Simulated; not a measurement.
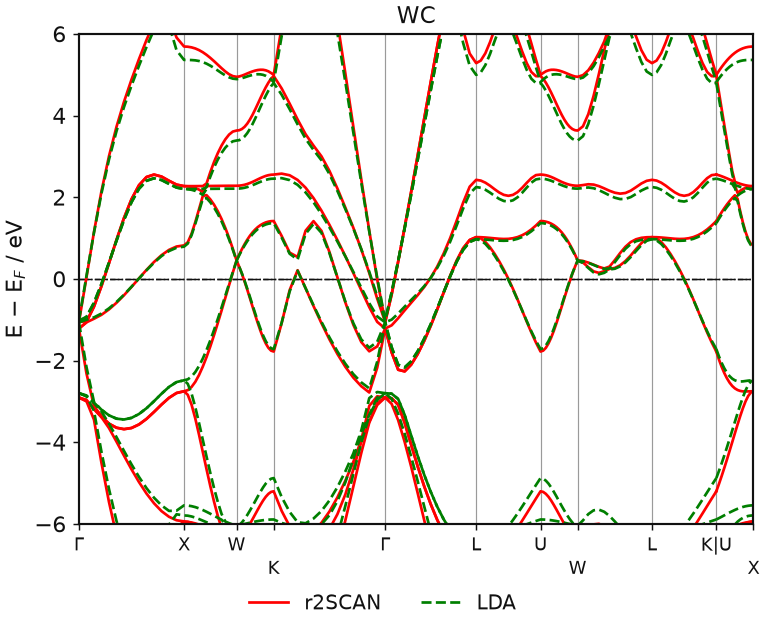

Band structures of rocksalt WC, space group Fm-3m (No. 225), 2 atoms in the primitive cell (cubic a = 4.385 Å), by two methods on the same cell. Each is counted from its own Fermi level.

How do the methods compare?

Answer. Both give a metal. Levels within 1 eV of the Fermi level in either run differ by 0.04 eV on average and by 0.14 eV at most (between Γ and L). Filled levels 1 to 5 eV under it lie 0.17 eV deeper on average in r2SCAN than in LDA.

Settings. r2SCAN: built-in PAW, no spin polarisation, no spin-orbit coupling, 10×10×10 k mesh, 500 eV cutoff, Fermi-Dirac smearing of 0.05 eV. LDA: built-in PAW, no spin polarisation, no spin-orbit coupling, 10×10×10 k mesh, 420 eV cutoff, Fermi-Dirac smearing of 0.05 eV.

The cell is at −16 GPa in LDA and −5 GPa in r2SCAN. Spin-orbit coupling is left out, which matters for W. The PAW data sets were made with another functional. The usual form of WC is hexagonal.

Wall time of the runs with 2 atoms in the input: r2SCAN band structure, 2 s on 2 threads of Arm Neoverse V2; LDA band structure, 2.5 s on one thread of Intel Xeon at 2.3 GHz. The times give a sense of scale, and aren't a controlled comparison. The hosts were shared, and the program was a development build.
